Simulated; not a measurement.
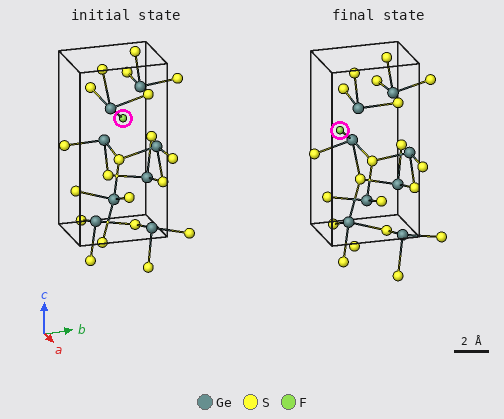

The two relaxed end points of a path for a defect cell of composition Ge₈S₈F (cell charge −1) (17 atoms in the cell). Style: ball-and-stick. Shown: the simulation cell (origin moved), slightly off an axis. The moving atom is ringed, with any periodic copies. Bonds to atoms that aren't drawn are left out.

Theory: DFT PBE, scalar-relativistic, plane waves, PAW.

Input
```yaml
crystal:
  lattice:
    - [0.0, 3.6648200652, -4.458243773]
    - [0.0, 3.6648200652, 4.458243773]
    - [10.7854110842, 0.0, 0.0]
  atoms:
    - { symbol: Ge, position: [0.9565711541, 0.3083550401, 0.8676451425] }
    - { symbol: Ge, position: [0.4405335839, 0.7924113359, 0.8677826346] }
    - { symbol: Ge, position: [0.051333039, 0.6992021234, 0.16764736] }
    - { symbol: Ge, position: [0.5029236849, 0.248592146, 0.1230366167] }
    - { symbol: Ge, position: [0.9462897462, 0.8032675465, 0.6240992998] }
    - { symbol: Ge, position: [0.4494934379, 0.3001127215, 0.588349904] }
    - { symbol: Ge, position: [0.0406913144, 0.191937909, 0.4157942469] }
    - { symbol: Ge, position: [0.5581038287, 0.7097519675, 0.4167987391] }
    - { symbol: S, position: [0.8678204242, 0.3751331795, 0.6491829471] }
    - { symbol: S, position: [0.37438452, 0.8818214772, 0.6492075482] }
    - { symbol: S, position: [0.128913171, 0.6214827832, 0.3852137786] }
    - { symbol: S, position: [0.62561548, 0.1245206755, 0.3717818965] }
    - { symbol: S, position: [0.3702205289, 0.3786704833, 0.8042447136] }
    - { symbol: S, position: [0.8772446193, 0.8717560719, 0.8489393391] }
    - { symbol: S, position: [0.6349346555, 0.6497475257, 0.2006683606] }
    - { symbol: S, position: [0.1007630566, 0.1162217971, 0.1996358928] }
    - { symbol: F, position: [0.3156830236, 0.4374941302, 0.0327179797] }
total_charge: -1
basis:
  ecutwfc: 420
  xc_grid: 2
kpoints:
  mp_grid: { grid: [3, 3, 2], shift: [0.0, 0.0, 0.5] }
hamiltonian:
  xc: pbe
scf:
  occupations: { method: gaussian, width: 0.02 }
output:
  forces: true
neb:
  images: 5
  f_tol: 0.05
  max_iterations: 70
  order_check: false
  final_atoms:
    - { symbol: Ge, position: [0.998592146, 0.2529236849, 0.8769633833] }
    - { symbol: Ge, position: [0.4492021234, 0.801333039, 0.83235264] }
    - { symbol: Ge, position: [0.0583550401, 0.7065711541, 0.1323548575] }
    - { symbol: Ge, position: [0.5424113359, 0.1905335839, 0.1322173654] }
    - { symbol: Ge, position: [0.941937909, 0.7906913144, 0.5842057531] }
    - { symbol: Ge, position: [0.4597519675, 0.3081038287, 0.5832012609] }
    - { symbol: Ge, position: [0.0501127215, 0.1994934379, 0.411650096] }
    - { symbol: Ge, position: [0.5532675465, 0.6962897462, 0.3759007002] }
    - { symbol: S, position: [0.8745206755, 0.37561548, 0.6282181035] }
    - { symbol: S, position: [0.3714827832, 0.878913171, 0.6147862214] }
    - { symbol: S, position: [0.1251331795, 0.6178204242, 0.3508170529] }
    - { symbol: S, position: [0.6318214772, 0.12438452, 0.3507924518] }
    - { symbol: S, position: [0.3997475257, 0.3849346555, 0.7993316394] }
    - { symbol: S, position: [0.8662217971, 0.8507630566, 0.8003641072] }
    - { symbol: S, position: [0.6217560719, 0.6272446193, 0.1510606609] }
    - { symbol: S, position: [0.1286704833, 0.1202205289, 0.1957552864] }
    - { symbol: F, position: [0.1874941302, 0.0656830236, -0.0327179797] }
```

Run as
```bash
dft run input.yaml --threads 4 --pin off --max-ram 10240MiB --backend cpu --events-out ev --progress --plain --runs-dir out
```

### Predict the minimum-energy path and its barrier.

The two ends have the same energy, and the highest point, image 3, lies 0.112 eV above the start. The F atom travels furthest, 2.24 Å from end to end, roughly along [−1 −3 −1], on a straight line. At the highest image its nearest neighbour (Ge) is 2.10 Å away, against 1.94 Å at the start, and the surrounding atoms stand up to 0.26 Å off the mean of their end positions. The band converged in 5 iterations. The largest component of the band force went from 1 to 0.033 eV/Å. The climbing image converged on the top of the path. Its curvatures weren't checked.

Energies of the converged images:

| image | path (Å) | E (eV) |
| --- | --- | --- |
| 0 | 0.00 | 0.000 |
| 1 | 0.49 | 0.022 |
| 2 | 0.97 | 0.075 |
| 3 | 1.46 | 0.112 |
| 4 | 1.93 | 0.078 |
| 5 | 2.41 | 0.025 |
| 6 | 2.89 | 0.000 |

The geometry at the top of the path:

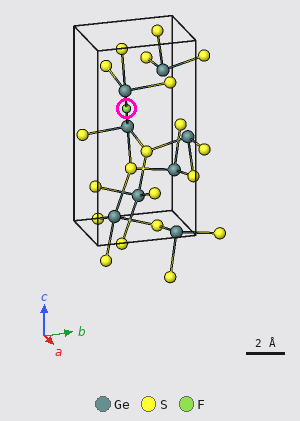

Limits of the set-up: the periodic images lie only 5.8 Å apart, so the values are limited by the cell's size; the cell is charged, on a uniform background, and energies carry no finite-size correction.

Time and hardware: the PBE path search behind this (17 atoms in its input) took 5.5 min of wall time on 4 threads of Arm Neoverse V2, with a peak memory of 2.3 GiB. The host was shared, and the program was a development build.
